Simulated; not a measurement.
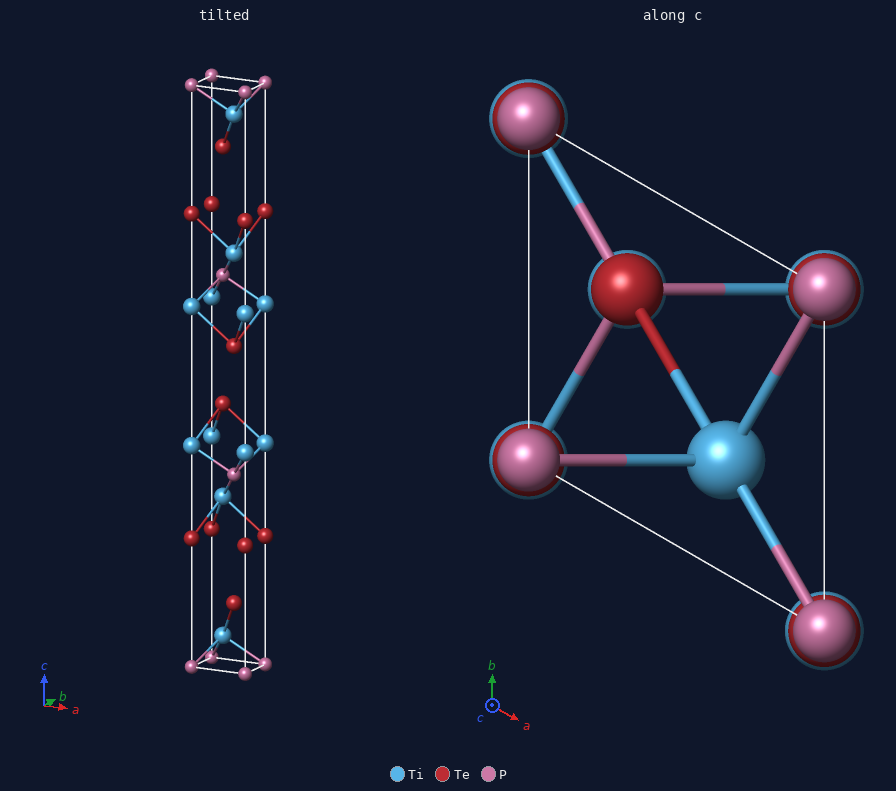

We look at a ball-and-stick model of the crystal slightly off an axis and along the c axis. The wireframe shows the conventional unit cell.

Ti₂Te₂P, space group R-3m (No. 166), a = 3.595 Å, b = 3.595 Å, c = 27.763 Å, α = 90.00°, β = 90.00°, γ = 120.00°. It goes back to a structure listed in the Materials Project. Earlier steps of the study may have refined or changed the cell and positions. It was run through an electronic-structure code as a DFT input.

This one geometry was computed with an electronic-structure code (DFT, plane waves, PAW) at four levels of theory: PBE+D3(BJ) with spin-orbit coupling, LDA, PBE+D3(BJ) and r2SCAN.

Which level gives the highest pressure at this volume, and what does that say about its equilibrium volume?

Highest: r2SCAN (4.3 GPa), which points to the largest equilibrium volume. Lowest, with the smallest volume: LDA (-2.3 GPa). Levels within 0.5 GPa of each other can't be told apart.

How does the band gap change with the level of theory?

All levels give a metal.

Collect the results in a table.

| level | cutoff (eV) | k-mesh of the run's cell | gap (eV) | pressure (GPa) |
| --- | --- | --- | --- | --- |
| PBE+D3(BJ) with spin-orbit coupling | 420 | 12×12×12 | metal | 0.1 |
| LDA | 420 | 12×12×12 | metal | -2.3 |
| PBE+D3(BJ) | 420 | 12×12×12 | metal | 0.0 |
| r2SCAN | 500 | 12×12×12 | metal | 4.3 |

Gaps are taken on the k-mesh, the band path or extra points of each run.

Wall time of the runs with 5 atoms in the input: PBE+D3(BJ) single point, 87 s; LDA single point, 92 s; r2SCAN single point, 2.5 min; PBE+D3(BJ) single point with spin-orbit coupling, 4.1 min. They ran on 2 threads of Arm Neoverse V2. Launch command: `dft run input.yaml --threads 2 --pin off --max-ram 5120MiB --backend cpu --events-out ev --progress --plain --runs-dir out`. Each time covers all that its run computed. The hosts were shared, and the program was a development build.
